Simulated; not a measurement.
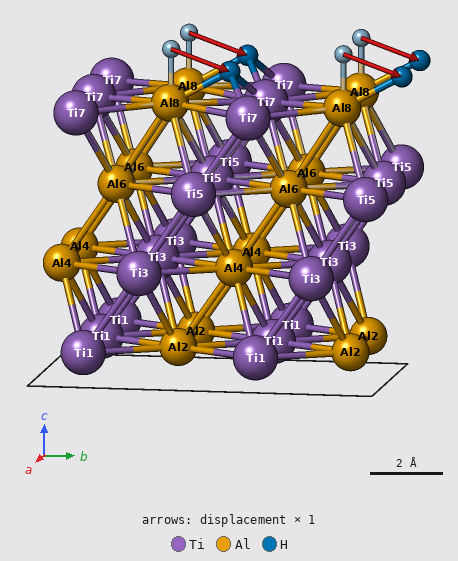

A constrained relaxation of a slab of composition Ti₄Al₄H (cut from the P4/mmm phase). The starting structure is drawn faded, the final one solid; red arrows show the displacements, at their true length.

Style: ball-and-stick. Shown: the 2 × 2 repeat of the cell, outlined in the plane, without the vacuum, slightly off an axis.

Case: H put at a top Al site. The slab is the (1 0 1) face of TiAl with H on it. 4 atoms are held fixed.

Theory: DFT PBEsol, scalar-relativistic, plane waves, PAW.

The input:
```yaml
crystal:
  lattice:
    - [2.7951585985, 0.0, 0.0]
    - [0.0, 4.9116531041, 0.0]
    - [0.0, 0.0, 25.895185751]
  atoms:
    - { symbol: Ti, position: [0.0, 0.3238601685, 0.3282463421] }
    - { symbol: Al, position: [0.5, 0.8238601685, 0.3282463421] }
    - { symbol: Ti, position: [0.0, 0.6477203369, 0.4170039696] }
    - { symbol: Al, position: [0.5, 0.1477203369, 0.4170039696] }
    - { symbol: Ti, position: [0.0, 0.9714622164, 0.5052707184] }
    - { symbol: Al, position: [0.5, 0.4712922267, 0.5060950249] }
    - { symbol: Ti, position: [0.0, 0.2846919189, 0.5916210053] }
    - { symbol: Al, position: [0.5, 0.7827906297, 0.596752324] }
    - { symbol: H, position: [0.5, 0.7827906297, 0.6554504934] }
basis:
  ecutwfc: 420
kpoints:
  mp_grid: { grid: [10, 6, 1] }
hamiltonian:
  xc: pbesol
scf:
  occupations: { method: gaussian, width: 0.1 }
output:
  forces: true
  eigenvalues: true
  write_density: true
  write_potential: true
  elf: true
  volumetric_format: npy
relax:
  adjacent_minimum: "off"
  f_tol: 0.03
  max_steps: 70
  constraints: [{ sites: [0, 1, 2, 3] }]
efield:
  axis: 3
  dipole_correction: true
  ramp_width: 0.04
```

Command:
```bash
dft run input.yaml --threads 1 --pin off --max-ram 2560MiB --backend cpu --events-out ev --progress --plain --runs-dir out
```

Q: Atoms of which element are displaced furthest, and by how much?

A: Hydrogen: up to 1.77 Å, against 0.04 Å for titanium.

Q: What happened in the run?

A: The largest move is that of H9, 1.77 Å at 71° to the normal (−c side). Largest moves by element: H 1.77 Å, Ti 0.04 Å, Al 0.04 Å. The cell doesn't change. Among the contacts that change: Ti7–H9 3.281 → 1.923 Å, Al8–H9 1.520 → 1.946 Å, Al4–Al6 2.801 → 2.775 Å, Al4–Ti5 2.816 → 2.837 Å. New near contacts form: Ti7–H9 (3.28 → 1.92 Å). Over 10 geometry steps the energy falls by 1.665 eV per cell of the calculation. The largest force component left free by the constraints goes from 2 to 0.017 eV/Å.

Limits of the set-up: the periodic images lie only 2.8 Å apart, so the values are limited by the cell's size.

Timing: the PBEsol relaxation behind this (9 atoms in its input) took 3.3 min on one thread of Intel Xeon 6975P-C (Granite Rapids), with a peak memory of 0.69 GiB. The host was shared with other jobs. The program was a development build.
